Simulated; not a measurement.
YSn2

Input file:

```
crystal:
  lattice:
    - [4.4018144094, 0.0, 0.0]
    - [0.0, 4.32142642, 0.0]
    - [-2.1936731315, 0.0, 8.3166282633]
  atoms:
    - { symbol: "Y", position: [0.60132601, 0.25, 0.20148649] }
    - { symbol: "Y", position: [0.39867399, 0.75, 0.7985135] }
    - { symbol: Sn, position: [0.93861338, 0.25, 0.87900542] }
    - { symbol: Sn, position: [0.06138662, 0.75, 0.12099458] }
    - { symbol: Sn, position: [0.2472797, 0.25, 0.49633054] }
    - { symbol: Sn, position: [0.7527203, 0.75, 0.50366946] }
basis:
  ecutwfc: 420
kpoints:
  mp_grid: { grid: [10, 10, 6] }
hamiltonian:
  xc: pbe
scf:
  occupations: { method: gaussian, width: 0.1 }
output:
  forces: true
  stress: true
  eigenvalues: true
  write_density: true
  write_potential: true
  elf: true
  volumetric_format: npy
relax:
  adjacent_minimum: "off"
  f_tol: 0.01
  max_steps: 80
  cell: { stress_tol: 0.05 }
```

Command:

```sh
dft run input.yaml --threads 1 --pin off --max-ram 2560MiB --backend cpu --events-out ev --progress --plain --runs-dir out
```

Below, planes, directions and counts refer to the conventional cell (a = 4.44 Å, b = 16.46 Å, c = 4.36 Å, α = 90.00°, β = 90.00°, γ = 90.01°).

The fields are those of the relaxed geometry.

Space group Cmcm; a structure from a database of computed crystals, not necessarily the ambient phase; started from the database_11 prototype, which need not be the ambient phase.

Theory: DFT PBE, scalar-relativistic, plane waves, PAW.

Q: Predict the valence pseudo-density and electron localisation function between the atoms.

A: Sn–Sn (3.02 Å): ρ is about 0.24 e/Å³ halfway; the ELF is about 0.45 at the midpoint.
Y–Sn (3.32 Å): ρ is about 0.15 e/Å³ halfway; the ELF peaks at about 0.50 in the valence shell of Sn, 1.4 Å from its nucleus, and drops to about 0.10 between the two atoms: no shared electron pair shows on this line.

Q: Metal or insulator at this level of theory?

A: It has no gap at the Fermi level at this level of theory.

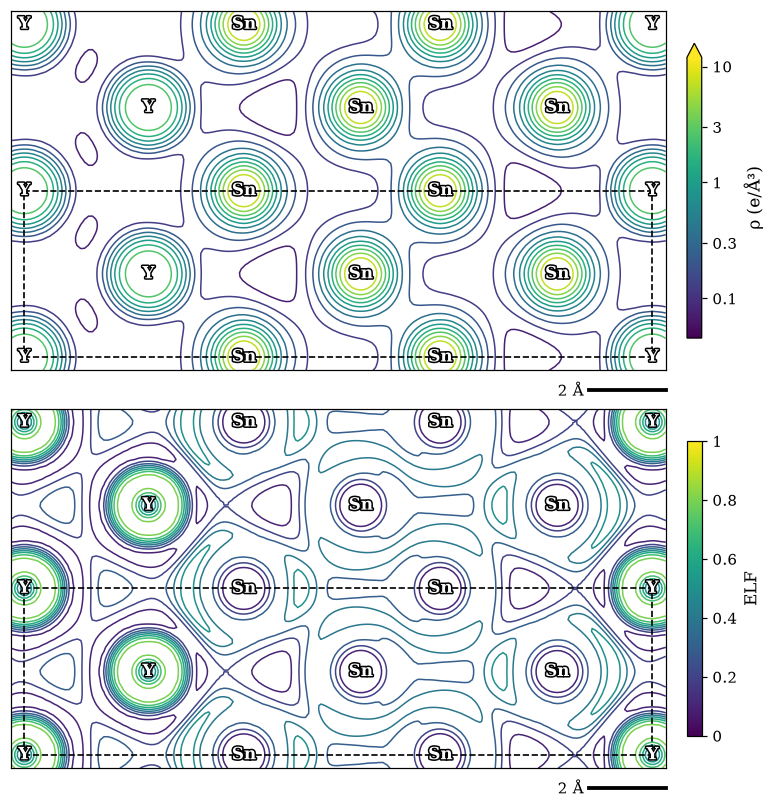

Computed valence pseudo-density and electron localisation function on the (100) plane of the conventional cell, in this order. 

Core electrons are frozen (PAW), and the valence fields are smoothed inside the atomic spheres.

Run time: the PBE cell relaxation behind this (6 atoms in its input) took 14 min on one thread of Arm Neoverse N1, with a peak memory of 1.1 GiB. The host was shared, so the time is rough. The program was a development build.
